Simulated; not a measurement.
Start from this file.

```cif
data_structure
_symmetry_space_group_name_H-M 'P 1'
_symmetry_Int_Tables_number 1
_cell_length_a 3.2016
_cell_length_b 3.2016
_cell_length_c 3.2016
_cell_angle_alpha 90.000
_cell_angle_beta 90.000
_cell_angle_gamma 90.000
_cell_volume 32.82
loop_
_atom_site_label
_atom_site_type_symbol
_atom_site_fract_x
_atom_site_fract_y
_atom_site_fract_z
_atom_site_occupancy
Ti1 Ti 0.00000 0.00000 0.00000 1
Al1 Al 0.50000 0.50000 0.50000 1
```

**What would you see if this were drawn?**

The formula is TiAl. Its lattice is primitive cubic, its space group Pm-3m (No. 221). Its structure type: caesium chloride (CsCl, B2) type. Content of the cell: 1 Ti, 1 Al (Z = 1). Ti is linked to eight Al in a cubic arrangement at 2.77 Å. The Al atoms are each bonded to eight Ti in a cubic arrangement at 2.77 Å. Some metal-metal contacts may not be counted. The bonds build a three-dimensional framework.

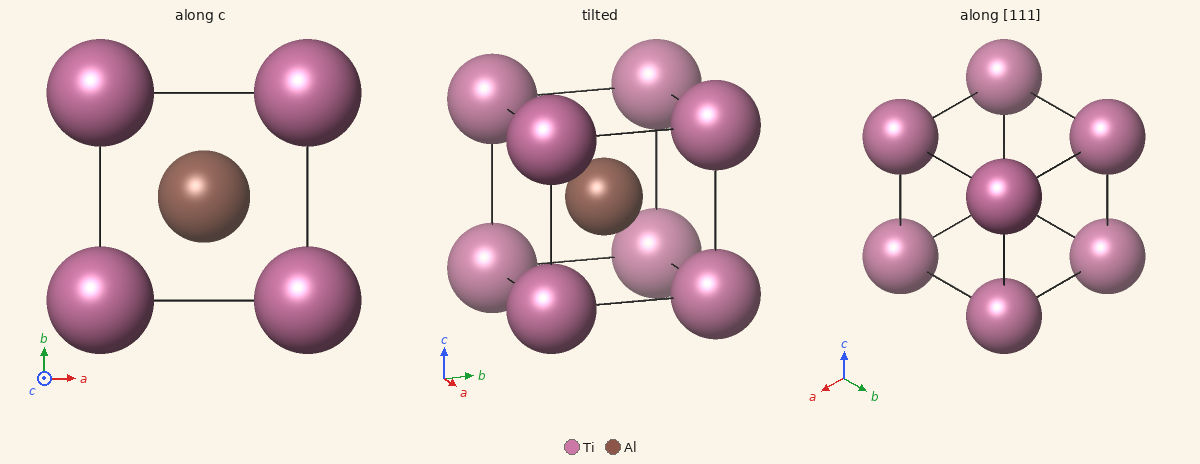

The crystal in a spheres-only representation, seen along the c axis, slightly off an axis and along [111]. The box is the conventional unit cell; atoms on or close to its faces, edges and corners are drawn wherever they repeat.

The structure comes from a structure listed in the Materials Project. The cell was then strained or its atoms displaced on purpose. It went into a calculation with the program.

Time and hardware: the PBE single point behind this (2 atoms in its input) took 5.5 s on one thread (processor not recorded). The command was `dft run input.yaml --threads 1 --pin off --max-ram 1331MiB --backend cpu --events-out ev --progress --plain --runs-dir out`. The program was a development build.
